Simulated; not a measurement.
## Electronic structure of CuW$_{13}$S$_{28}$ (cell charge +1, with a compensating background) (cell with a defect) in real space

The calculation's input:

```
crystal:
  lattice:
    - [-7.9694379221, 2.7606942778, 0.0]
    - [1.5938875844, -8.2820828333, 0.0]
    - [0.0, 0.0, 14.8712780525]
  atoms:
    - { symbol: Cu, position: [0.5238095238, 0.619047619, 0.25], spin: 4.0 }
    - { symbol: W, position: [0.6622378693, 0.3249990486, 0.25] }
    - { symbol: W, position: [0.8178580942, 0.0515245349, 0.25] }
    - { symbol: W, position: [0.091332608, 0.4806192736, 0.25] }
    - { symbol: W, position: [0.242042726, 0.1904002448, 0.25] }
    - { symbol: W, position: [0.3769289473, 0.9008144168, 0.25] }
    - { symbol: W, position: [0.952456898, 0.7659281955, 0.25] }
    - { symbol: W, position: [0.3333522132, 0.6666529807, 0.75] }
    - { symbol: W, position: [0.4762041621, 0.3809849467, 0.75] }
    - { symbol: W, position: [0.6190471862, 0.0952444104, 0.75] }
    - { symbol: W, position: [0.9047686528, 0.5238099567, 0.75] }
    - { symbol: W, position: [0.0476127324, 0.2380884901, 0.75] }
    - { symbol: W, position: [0.1904761905, 0.9523809524, 0.75] }
    - { symbol: W, position: [0.7618721961, 0.8095049297, 0.75] }
    - { symbol: S, position: [0.5238095238, 0.619047619, 0.6446822997] }
    - { symbol: S, position: [0.6666689416, 0.3333377791, 0.6446966027] }
    - { symbol: S, position: [0.8095193638, 0.0476168768, 0.6446966027] }
    - { symbol: S, position: [0.095240266, 0.4761882012, 0.6446966027] }
    - { symbol: S, position: [0.238107117, 0.1904844479, 0.6447008584] }
    - { symbol: S, position: [0.3809487594, 0.9047500258, 0.6447008584] }
    - { symbol: S, position: [0.952372695, 0.7619083834, 0.6447008584] }
    - { symbol: S, position: [0.3243688176, 0.6669110193, 0.1433546588] }
    - { symbol: S, position: [0.4759461235, 0.3717435125, 0.1433546588] }
    - { symbol: S, position: [0.6193130138, 0.0879120039, 0.1445488699] }
    - { symbol: S, position: [0.8971704187, 0.523544129, 0.1445488699] }
    - { symbol: S, position: [0.0549451389, 0.2456867242, 0.1445488699] }
    - { symbol: S, position: [0.1904761905, 0.9523809524, 0.1441951221] }
    - { symbol: S, position: [0.7711136303, 0.8184883253, 0.1433546588] }
    - { symbol: S, position: [0.5238095238, 0.619047619, 0.8553177003] }
    - { symbol: S, position: [0.6666689416, 0.3333377791, 0.8553033973] }
    - { symbol: S, position: [0.8095193638, 0.0476168768, 0.8553033973] }
    - { symbol: S, position: [0.095240266, 0.4761882012, 0.8553033973] }
    - { symbol: S, position: [0.238107117, 0.1904844479, 0.8552991416] }
    - { symbol: S, position: [0.3809487594, 0.9047500258, 0.8552991416] }
    - { symbol: S, position: [0.952372695, 0.7619083834, 0.8552991416] }
    - { symbol: S, position: [0.3243688176, 0.6669110193, 0.3566453412] }
    - { symbol: S, position: [0.4759461235, 0.3717435125, 0.3566453412] }
    - { symbol: S, position: [0.6193130138, 0.0879120039, 0.3554511301] }
    - { symbol: S, position: [0.8971704187, 0.523544129, 0.3554511301] }
    - { symbol: S, position: [0.0549451389, 0.2456867242, 0.3554511301] }
    - { symbol: S, position: [0.1904761905, 0.9523809524, 0.3558048779] }
    - { symbol: S, position: [0.7711136303, 0.8184883253, 0.3566453412] }
  host:
    lattice:
      - [3.1877751688, 0.0, 0.0]
      - [-1.5938875844, 2.7606942778, 0.0]
      - [0.0, 0.0, 14.8712780525]
    atoms:
      - { symbol: W, position: [0.3333333333, 0.6666666667, 0.25] }
      - { symbol: W, position: [0.6666666667, 0.3333333333, 0.75] }
      - { symbol: S, position: [0.3333333333, 0.6666666667, 0.6443541037] }
      - { symbol: S, position: [0.6666666667, 0.3333333333, 0.1443541037] }
      - { symbol: S, position: [0.3333333333, 0.6666666667, 0.8556458963] }
      - { symbol: S, position: [0.6666666667, 0.3333333333, 0.3556458963] }
total_charge: 1
basis:
  ecutwfc: 420
  xc_grid: 2
kpoints:
  mp_grid: { grid: [2, 2, 2], shift: [0.0, 0.0, 0.0] }
hamiltonian:
  xc: pbe
scf:
  occupations: { method: gaussian, width: 0.01 }
output:
  forces: true
  stress: false
  eigenvalues: true
  populations: true
  charged_corrections:
    defect_position: [0.52380952, 0.61904762, 0.25]
    epsilon: [[11.6517, 0.0, 0.0], [0.0, 11.6517, 0.0], [0.0, 0.0, 3.2466]]
  write_density: true
  write_potential: true
  elf: true
  volumetric_format: npy
magnetization:
  spin_polarized: true
relax:
  adjacent_minimum: "off"
  f_tol: 0.025
  max_steps: 45
```

Run with:

```sh
dft run input.yaml --threads 4 --pin off --max-ram 6144MiB --backend cpu --events-out ev --progress --plain --runs-dir out
```

The fields are those of the relaxed geometry.

Spin-polarised.

The calculation used DFT PBE, scalar-relativistic, plane waves, PAW.

The density is the valence pseudo-density of a PAW calculation; it isn't the true density close to the nuclei.

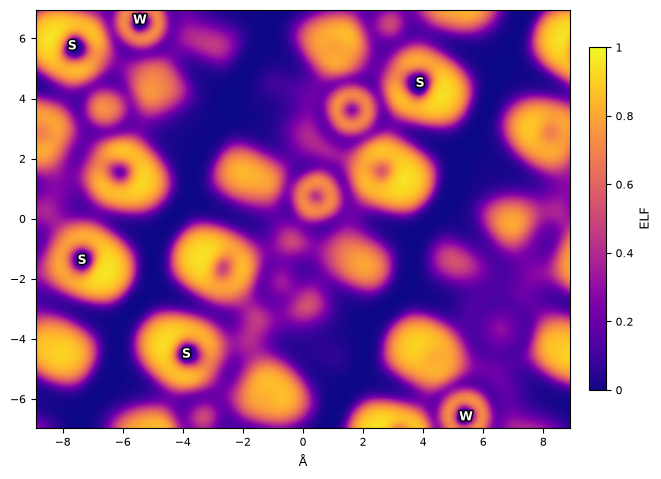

Figure 1. ELF on the (111) plane of the calculation cell.

### Interpret the plot.

- The plane passes through W and S nuclei.
- Atoms just off the plane (Cu, 0.5 Å away, W, 0.3 Å away and S, 0.3 Å away) can leave unmarked features too.
- W–S (2.41 Å): the ELF peaks at about 0.85 in the valence shell of S, 0.8 Å from its nucleus, and is about 0.50 at the midpoint.
- The features right at W lie inside the PAW spheres, where the map follows smoothed inner orbitals and isn't to be read closely.

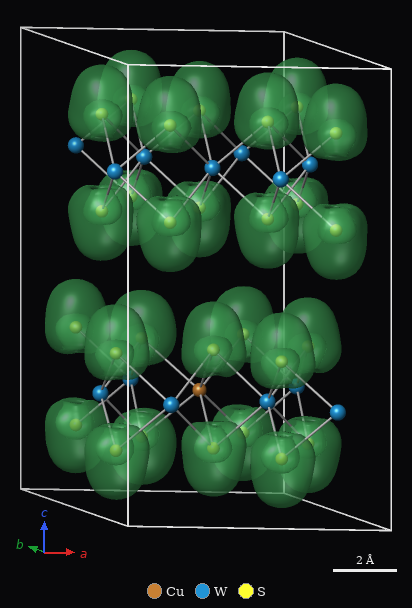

Figure 2. Isosurface of the electron localisation function at 0.75 (green), seen slightly off an axis. Only the valence region is drawn (cores and ρ < 0.01 e/Å³ removed). Sticks mark near contacts.

### Describe the localisation domains.

The surface consists of 28 regions wrapped around S (the valence shell of each), counted in one cell of 42 atoms. Any copies at cell faces, edges or corners count once. Profiles from the grid: W–S (2.39 Å): the ELF peaks at about 0.85 in the valence shell of S, 0.8 Å from its nucleus, and is about 0.50 at the midpoint. Cu–S (2.49 Å): the ELF peaks at about 0.85 in the valence shell of S, 0.8 Å from its nucleus, and is about 0.40 at the midpoint.

### Does the calculation give a band gap?

It has no gap at the Fermi level at this level of theory.

Timing: the PBE relaxation behind this (42 atoms in its input) took 3 min (wall time) on 4 threads of Arm Neoverse V1, with a peak memory of 4.2 GiB. The machine was shared, so the time is rough. The program was a development build.
